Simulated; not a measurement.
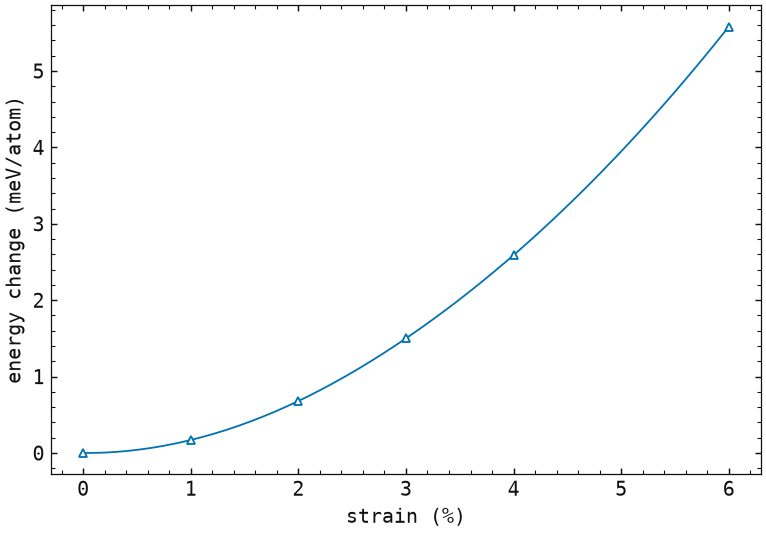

The picture above shows the energy change against strain.

Calculation: energy, stress and cell of a relaxed crystal along a series of strains, atoms and what the cell freedom names relaxed within the symmetry; stress is positive in compression; plane waves with PAW datasets, Γ-centred k mesh; energies extrapolated to zero smearing. Level: PBEsol, no spin polarisation.

### For which of these solids was it computed?
A. SnSe₂, P-3m1 (No. 164), 25.9 Å³/atom, strain kind clamped c
B. Ag, P6_3/mmc (No. 194), 16.7 Å³/atom, strain kind shear ca
C. SiGe, P6_3mc (No. 186), 21.2 Å³/atom, strain kind biaxial ab

B, Ag: energy change from 0.00 meV/atom to 5.58 meV/atom. The others give: SiGe, energy change from 0.00 meV/atom to 25.62 meV/atom; SnSe₂, energy change from 0.00 meV/atom to 7.81 meV/atom.

For Ag, limits of the calculation: given cell holds a small stress on this mesh.

For SiGe, limits of the calculation: a crossing between the sampled k points may be missed; the gap is small or closes, and spin-orbit coupling could change it; narrow smearing for a metal.

For SnSe₂, limits of the calculation: a crossing between the sampled k points may be missed.

Wall time of the runs: PBEsol single point (3 runs, 3 to 4 atoms), 4.5 to 19 s each; PBEsol relaxation (11 runs, 3 to 4 atoms), 19 s to 2.8 min each; PBEsol cell relaxation (6 runs, 4 atoms), 47 to 71 s each. They ran on one thread of various AMD EPYC, Arm Neoverse and Intel Xeon processors. Each time covers all that its run computed. The hosts were shared, and the program was a development build.
